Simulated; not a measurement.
# WS2 (slab): what the fields show

```yaml
crystal:
  lattice:
    - [3.15974, 0.00000, 0.00000]
    - [-1.57987, 2.73642, 0.00000]
    - [0.00000, 0.00000, 45.20729]
  atoms:
    - { symbol: S, position: [0.33333, 0.66667, 0.39404] }
    - { symbol: W, position: [0.66770, 0.33539, 0.42890] }
    - { symbol: S, position: [0.33517, 0.67033, 0.46370] }
    - { symbol: S, position: [0.16667, 0.33333, 0.53630] }
    - { symbol: W, position: [0.83310, 0.66621, 0.57110] }
    - { symbol: S, position: [0.16642, 0.33284, 0.60596] }
```

Computed with DFT PBE+D3(BJ), scalar-relativistic, plane waves, PAW.

Core electrons are frozen (PAW), and the valence fields are smoothed inside the atomic spheres.

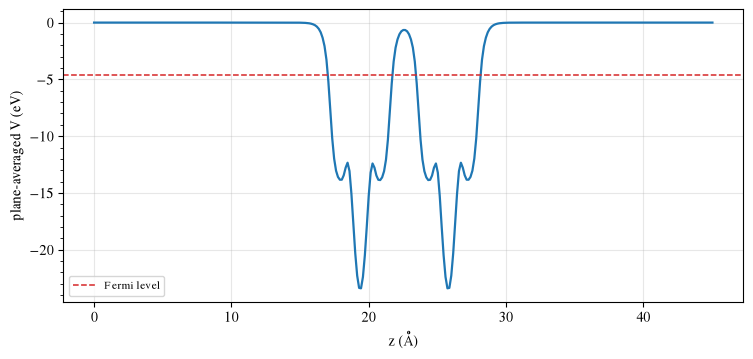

Figure 1. Plane average of the electrostatic potential energy of an electron across the slab.

Question: How far above the Fermi level of the calculation is the vacuum level?

Answer: 4.6 eV. The slab has a gap, so where the Fermi level lies in it, or at its edge, is a convention, and this isn't a work function in the metallic sense.

Question: What are the slab's thickness and the vacuum gap?

Answer: The outermost nuclei are 9.6 Å apart, in 6 atomic planes; the rest of the cell's height, 35.6 Å, is vacuum.

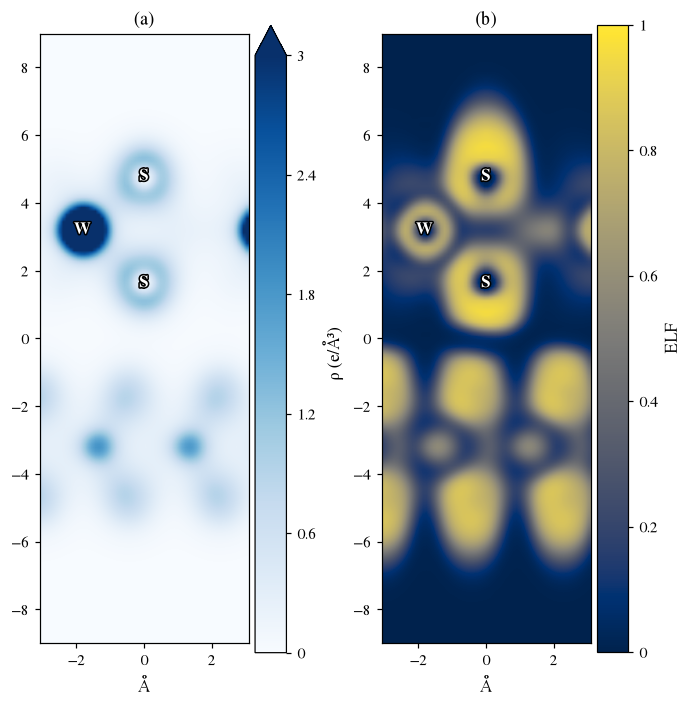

Figure 2. (a) valence charge density (pseudo); (b) electron localisation function on the (110) plane of the calculation cell, a cut from vacuum to vacuum.

Question: Interpret the plot.

Answer:
- Atoms in the plane: S and W.
- Atoms just off the plane (S, 0.8 Å away and W, 0.8 Å away) can leave unmarked features too.
- W–S (2.41 Å): ρ is about 0.63 e/Å³ halfway; the ELF peaks at about 0.85 in the valence shell of S, 0.8 Å from its nucleus, and is about 0.50 at the midpoint.
- The density dies away to nearly zero in the vacuum.
- The features right at W lie inside the PAW spheres, where the map follows smoothed inner orbitals and isn't to be read closely.

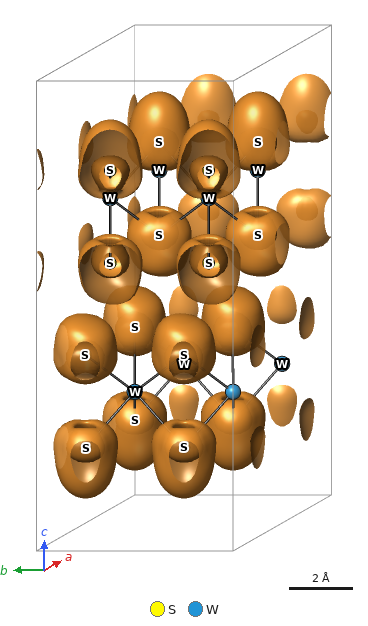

Figure 3. Isosurface of the ELF at 0.75 (orange), seen at an oblique angle. Only the valence region is drawn (cores and ρ < 0.01 e/Å³ removed). Sticks mark near contacts.

Question: Describe the localisation domains.

Answer: At this value the surface marks out four regions wrapped around S (the valence shell of each), counted in one cell of 6 atoms. Counts are for one cell; the picture repeats the cell along the surface.

Cost: the PBE+D3(BJ) relaxation behind this (6 atoms in its input) needed 3.3 min of wall time on 2 threads of Arm Neoverse V1, with a peak memory of 0.83 GiB. The command was `dft run input.yaml --threads 2 --pin off --max-ram 5120MiB --backend cpu --events-out ev --progress --plain --runs-dir out`. The host was shared with other jobs. The program was a development build.
